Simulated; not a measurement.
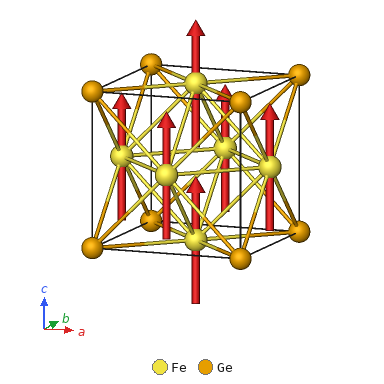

Shown here is a ball-and-stick view of the crystal, taken slightly off an axis. Thin lines show the simulation cell, with boundary atoms drawn in all their periodic places. Arrows are the site magnetic moments above 0.25 μB; longer means larger, and red and blue are up and down (without spin-orbit coupling the axis itself is arbitrary).

This is the state reached for Fe3Ge. The calculation used DFT PBE, scalar-relativistic, plane waves, PAW, with cutoff 420 eV, k-grid 12×12×12, Gaussian smearing of 0.1 eV, collinear spins.

Q: Characterise the magnetic order.

A: Ferromagnetic (within this cell). Site moments: 3 Fe +2.2 μB. The net spin moment of the whole cell is 6.4 μB.

The starting point was a structure listed in the Materials Project. A relaxation with DFT PBE, scalar-relativistic, plane waves, PAW gave the geometry drawn.

Timing: the PBE cell relaxation behind this (4 atoms in its input) took 1.9 min (wall time) on one thread of Intel Xeon Platinum 8375C (Ice Lake), with a peak memory of 0.6 GiB. The host was shared, so the time is rough. The program was a development build.
